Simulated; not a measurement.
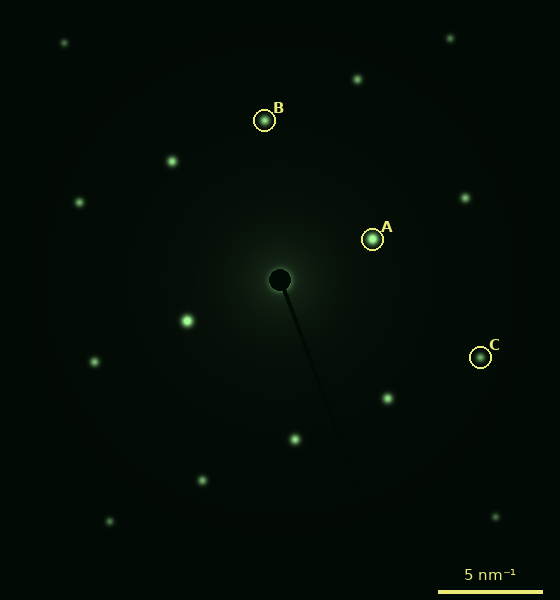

Kinematic zone-axis pattern, calculated for 200 keV electrons with B = 0.8 Å². The zone axis points towards the electron source and the pattern is seen from the source side.

InTe, space group Fm-3m (No. 225), a = 5.79 Å. Structure: a calculation's input that goes back to an entry of the Crystallography Open Database (an earlier step may have relaxed or displaced it).

Spot A is indexed -2 2 0 and spot B -2 0 4.

Question: Give hkl for C.

Answer: C = 2A − B = -2 4 -4 (d = 0.965 Å).

Question: Find the zone axis.

Answer: The cross product of A and B is parallel to [221]; every spot obeys hu + kv + lw = 0.

The PBEsol single point behind this (2 atoms in its input) took 1.5 s of wall time on 4 threads (processor not recorded). The program was a development build.
